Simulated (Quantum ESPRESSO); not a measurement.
**AlAs: 7 runs along one coordinate**

System: AlAs (P6₃mc, 4 atoms in the cell).
Method: Kohn-Sham DFT of a periodic cell, PBEsol, GBRV 1.5 PBEsol, no spin polarisation (Quantum ESPRESSO 7.5).

The 7 runs differ only in the geometry, by an even scaling of the cell at fixed fractional positions. The structure derives from a Materials Project entry.

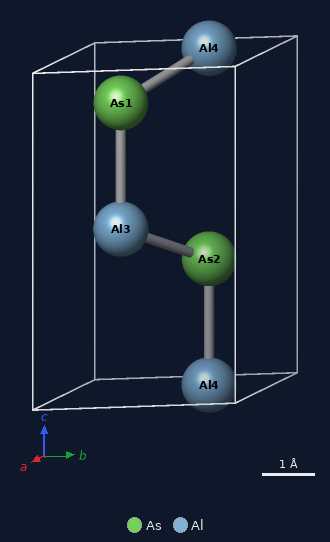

Figure 1. The structure of run 4 (ball-and-stick view of the cell of the calculation, seen slightly off an axis; atoms are numbered from 1 in the order of the input). An atom can appear more than once, as a periodic image.

**Input of run 4**
```
&CONTROL
  calculation = 'scf'
  prefix = 'pwscf'
  outdir = './tmp'
  pseudo_dir = './pseudo'
  tstress = .true.
  disk_io = 'nowf'
/
&SYSTEM
  ibrav = 0
  nat = 4
  ntyp = 2
  ecutwfc = 45
  ecutrho = 360
  nbnd = 14
  occupations = 'smearing'
  smearing = 'fd'
  degauss = 0.00367493
/
&ELECTRONS
  conv_thr = 8d-10
  electron_maxstep = 120
  mixing_beta = 0.5
/
ATOMIC_SPECIES
As    74.9216 as_pbesol_v1.uspp.F.UPF
Al    26.9815 al_pbesol_v1.uspp.F.UPF
CELL_PARAMETERS angstrom
   4.0023940520    0.0000000000    0.0000000000
  -2.0011970260    3.4661749250    0.0000000000
   0.0000000000    0.0000000000    6.5778050000
ATOMIC_POSITIONS crystal
As     0.6666666667    0.3333333333    0.8753170000
As     0.3333333333    0.6666666667    0.3753170000
Al     0.6666666667    0.3333333333    0.5006830000
Al     0.3333333333    0.6666666667    0.0006830000
K_POINTS automatic
8 8 4 0 0 0
```

Command:
```bash
OMP_NUM_THREADS=1 mpirun -n 2 pw.x -nk 2 -in pw.in > pw.out
```

Lattice vectors (Å) and fractional positions of run 4:
```
   4.002394    0.000000    0.000000
  -2.001197    3.466175    0.000000
   0.000000    0.000000    6.577805
As  0.666667  0.333333  0.875317
As  0.333333  0.666667  0.375317
Al  0.666667  0.333333  0.500683
Al  0.333333  0.666667  0.000683
```

Run 5 differs from it as follows:
```diff
-   4.0023940520    0.0000000000    0.0000000000
-  -2.0011970260    3.4661749250    0.0000000000
-   0.0000000000    0.0000000000    6.5778050000
+   4.0289007454    0.0000000000    0.0000000000
+  -2.0144503727    3.4891303948    0.0000000000
+   0.0000000000    0.0000000000    6.6213678921
```

**Results, with one run withheld**

```csv
run,volume per atom (Å³),"free energy per atom, from the lowest run given (meV)",pressure (GPa),gap on the mesh (eV)
1,21.445,23.32,5.45,1.59
2,21.901,10.55,3.54,1.61
3,22.357,2.95,1.82,1.63
4,22.813,0.00,0.27,1.64
5,23.270,?,?,?
6,23.726,6.25,−2.38,1.57
7,24.182,14.65,−3.51,1.47
```

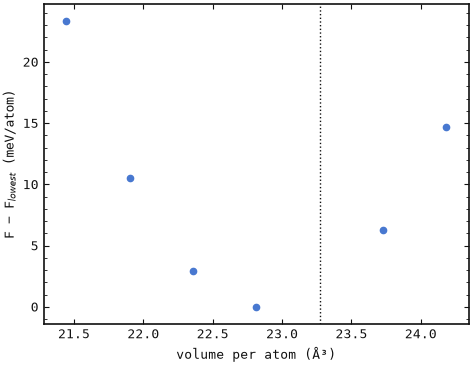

Figure 2. Free energy per atom of the runs given; the dotted line marks run 5.

What should run 5 give?

A cubic polynomial in V^(−2/3) (the Birch–Murnaghan form), fitted to the 6 runs given, misses them by under 0.01 meV per atom. With x = V^(−2/3) − 0.12472 Å⁻², it reads F = 0.30934 + 1077.6 x + 7.5781e+05 x² + 8.6036e+05 x³ (meV per atom). At run 5 it gives 1.24 meV per atom, and the run itself gives 1.24. The slope of the fit gives a pressure −dF/dV of −1.12 GPa there, and the run prints −1.13 GPa. The fit has its minimum at 22.899 Å³ per atom, where V d²F/dV² gives 72.3 GPa. Cell shape and fractional positions are held, so this is the stiffness under even scaling; the relaxed bulk modulus wasn't computed. The gap on the mesh lies between 1.47 eV (run 7) and 1.64 eV (run 4); run 5 has 1.63 eV. These are gaps of this functional on this mesh, which can miss the band edges; they aren't the measured gap.

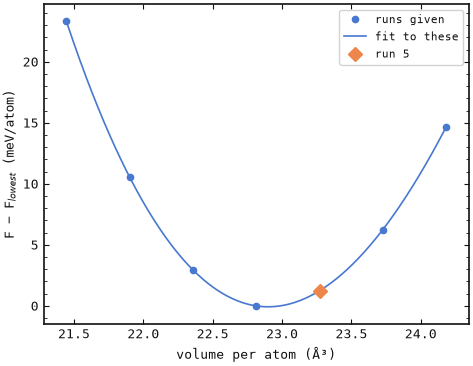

Figure 3. The fit and the withheld run.

**Some lines of the output (run 5)**
```
[...]
     unit-cell volume          =     628.1279 (a.u.)^3
     number of k points=    30  Fermi-Dirac smearing, width (Ry)=  0.0037
     total energy              =     -93.40584965 Ry
     total energy              =     -93.41886751 Ry
     total energy              =     -93.41905252 Ry
     total energy              =     -93.41914817 Ry
     total energy              =     -93.41917825 Ry
     total energy              =     -93.41917861 Ry
     total energy              =     -93.41917865 Ry
     the Fermi energy is     5.4442 ev
!    total energy              =     -93.41917866 Ry
     The total energy is F=E-TS. E is the sum of the following terms:
     Computing stress (Cartesian axis) and pressure
          total   stress  (Ry/bohr**3)                   (kbar)     P=      -11.27
```

Time and hardware: 7 timed runs behind this (PBEsol single point; inputs of 4 atoms) took 16 to 18 s of wall time each (median 16 s), on 2 MPI ranks of AMD EPYC 7R43 (Zen 3). The hosts were shared with other jobs, which can slow a run.
